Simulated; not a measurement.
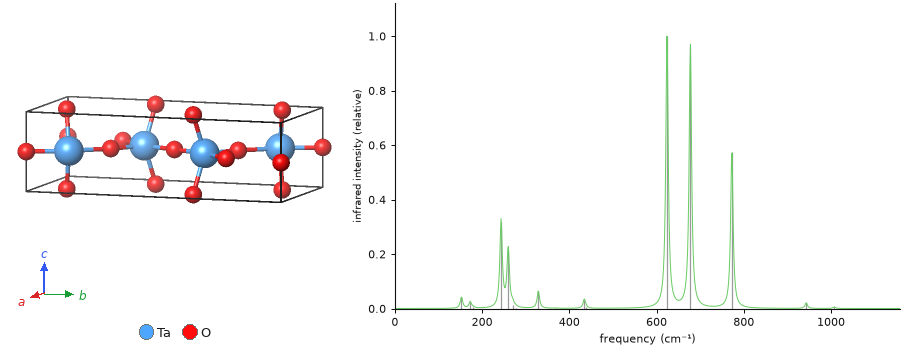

Caption: Infrared spectrum of the zone-centre phonons for Ta₂O₅, space group Pbam (No. 55). Lines are broadened by Lorentzians of 6.6 cm⁻¹ full width; the spectrum is scaled to its strongest line. These are zero-field (TO) frequencies; inactive modes don't show. The conventional cell is drawn beside the plot.

The strongest infrared line is at 623.9 cm⁻¹, followed by 677.5 (96 % of it), 772.5 (57 % of it) and 243.4 (32 % of it).

Calculation: perturbation theory at the zone centre of a relaxed insulator, optical modes (intensities summed over a level), dielectric tensors and Born charges, a negative frequency is imaginary, spin-unpolarised plane waves. Level: PBEsol.

- periodic directions: 3
- potentials: PAW
- wave cutoff: 420 eV
- k mesh: 4×2×6

Structure:
```cif
data_structure
_symmetry_space_group_name_H-M 'P 1'
_symmetry_Int_Tables_number 1
_cell_length_a 5.7087
_cell_length_b 11.9869
_cell_length_c 3.5708
_cell_angle_alpha 90.000
_cell_angle_beta 90.000
_cell_angle_gamma 90.000
_cell_volume 244.35
loop_
_atom_site_label
_atom_site_type_symbol
_atom_site_fract_x
_atom_site_fract_y
_atom_site_fract_z
_atom_site_occupancy
Ta1 Ta 0.15014 0.85727 0.50000 1
Ta2 Ta 0.84986 0.14273 0.50000 1
Ta3 Ta 0.65014 0.64273 0.50000 1
Ta4 Ta 0.34986 0.35727 0.50000 1
O1 O 0.26086 0.88355 0.00000 1
O2 O 0.73914 0.11645 0.00000 1
O3 O 0.76086 0.61645 0.00000 1
O4 O 0.23914 0.38355 0.00000 1
O5 O 0.39510 0.73309 0.50000 1
O6 O 0.60490 0.26691 0.50000 1
O7 O 0.89510 0.76691 0.50000 1
O8 O 0.10490 0.23309 0.50000 1
O9 O 0.00000 0.00000 0.50000 1
O10 O 0.50000 0.50000 0.50000 1
```

Caveats: empty bands loosely converged; reference bands not vouched for.

The PBEsol phonon run behind this took 57 s of wall time on one NVIDIA H100 GPU, with 2 threads of AMD EPYC 7R13 (Zen 3). The host was shared, and the program was a development build.
